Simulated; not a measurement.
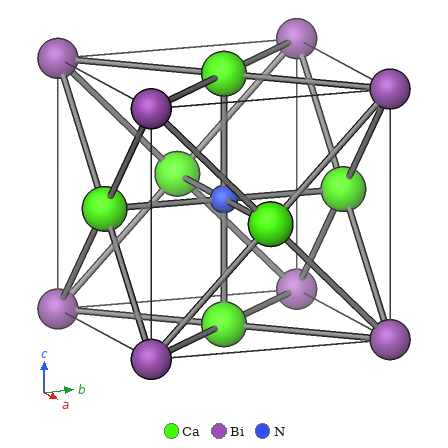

System: Ca₃BiN, space group Pm-3m (No. 221). The picture shows the conventional cell.

Starting cell:
```
CELL_PARAMETERS angstrom
4.91139 0.00000 0.00000
0.00000 4.91139 0.00000
0.00000 0.00000 4.91139
ATOMIC_POSITIONS crystal
Ca 0.00000 0.50000 0.50000
Ca 0.50000 0.00000 0.50000
Ca 0.50000 0.50000 0.00000
Bi 0.00000 0.00000 0.00000
N 0.50000 0.50000 0.50000
```

Method: harmonic phonon frequencies at the zone centre with atoms at rest in the given cell, without the long-range term of polar modes, the three translations left out, imaginary frequencies are negative; plane waves with PAW datasets, Γ-centred k mesh. Level: PBE, no spin polarisation.

```tsv
setting	value
wave cutoff	420 eV
k mesh	8×8×8
occupations	fixed
pressure	0 GPa
phonon method	linear response
```

What does the calculation give for the zone-centre optical phonon frequencies (the three acoustic modes are left out)?

No frequency is imaginary, so the structure is stable to these displacements (zone-boundary modes weren't tested here). The highest mode lies at 285.1 cm⁻¹ (without the field of polar modes). The optical modes lie at 98.2 (×3), 147.7 (×3), 232.8 (×3), 285.1 (×3) cm⁻¹.

```
frequency (cm⁻¹)
            98.2
            98.2
            98.2
           147.7
           147.7
           147.7
           232.8
           232.8
           232.8
           285.1
           285.1
           285.1
```

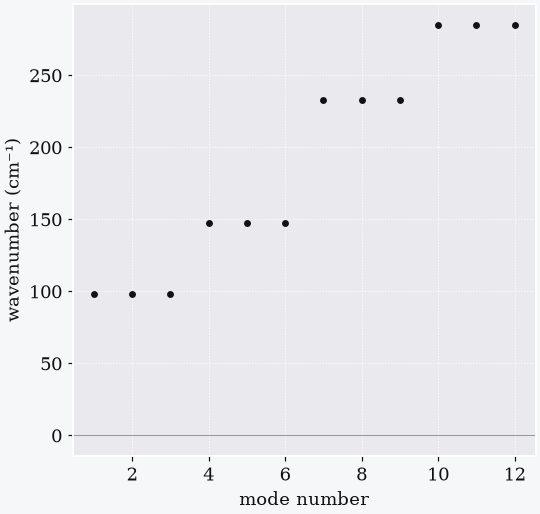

Note: a crossing between the sampled k points may be missed; response not fully shown to be converged on the k mesh.

The PBE phonon run behind this took 3.1 min on 2 threads of Intel Xeon Platinum 8375C (Ice Lake), with a peak memory of 2.7 GiB. Command: `dft run input.yaml --threads 2 --pin off --max-ram 6144MiB --backend cpu --events-out ev --progress --plain --runs-dir out`. The host was shared, so the time is rough. The program was a development build.
